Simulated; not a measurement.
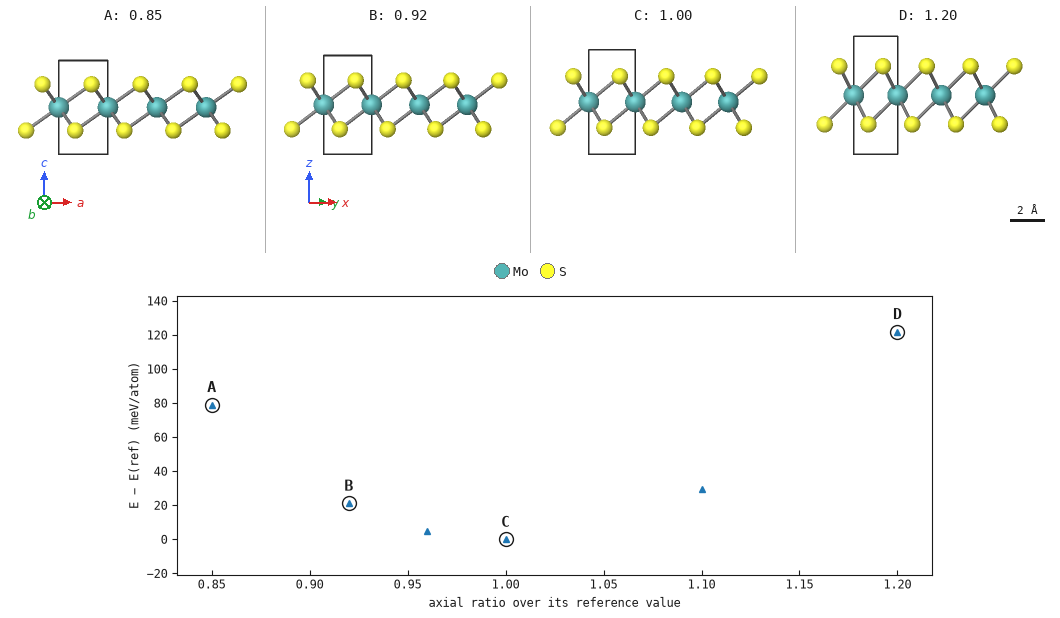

A crystal of MoS2 (P-3m1): the ratio of the cell's length along z to its lengths across, counted as 1 for the reference, is changed at fixed volume (a c/a path), with the atoms kept at their fractional coordinates. x, y and z are the Cartesian axes of the input. The lettered frames are marked on the plot. The picture is a ball-and-stick view of the cell of the calculation, repeated 3 × 2 × 1 with one cell outlined, seen along the b axis.

Method: DFT r2SCAN, scalar-relativistic, plane waves, PAW. Set-up: plane-wave cutoff 500 eV; k-point mesh 18 × 18 × 8; occupations gaussian; smearing width 0.15 eV; no spin polarisation. Energies (free energies at the smearing named) are counted from the relaxed crystal.

> What does the scan show?

Of the computed points the lowest is at the relative ratio 1.00, 0.0 meV/atom. At the ends of the scan the energy is 79.2 meV/atom (0.85) and 122.0 meV/atom (1.20). The distortion keeps the space group P-3m1. At the relative ratio 1.20 the cell of the drawing goes a 3.226 → 3.036 Å, b 3.226 → 3.036 Å, c 6.274 → 7.085 Å.

The computed points:

```
axial ratio over its reference value  E − E(ref) (meV/atom)
                                0.85                   79.2
                                0.92                   21.3
                                0.96                    5.1
                                1.00                    0.0
                                1.10                   29.4
                                1.20                  122.0
```

Limits of the set-up: without a dispersion correction the spacing of layers or molecules that only dispersion holds together is unreliable.

Cost: 6 of the runs behind this (r2SCAN single point; inputs of 3 atoms) took 51 to 71 s of wall time each (median 57 s), on one thread of Intel Xeon at 2.5 GHz (Skylake/Cascade Lake). Launch command: `dft run input.yaml --threads 1 --pin off --max-ram 2560MiB --backend cpu --events-out ev --progress --plain --runs-dir out`. The hosts were shared, so the times are rough. The program was a development build.
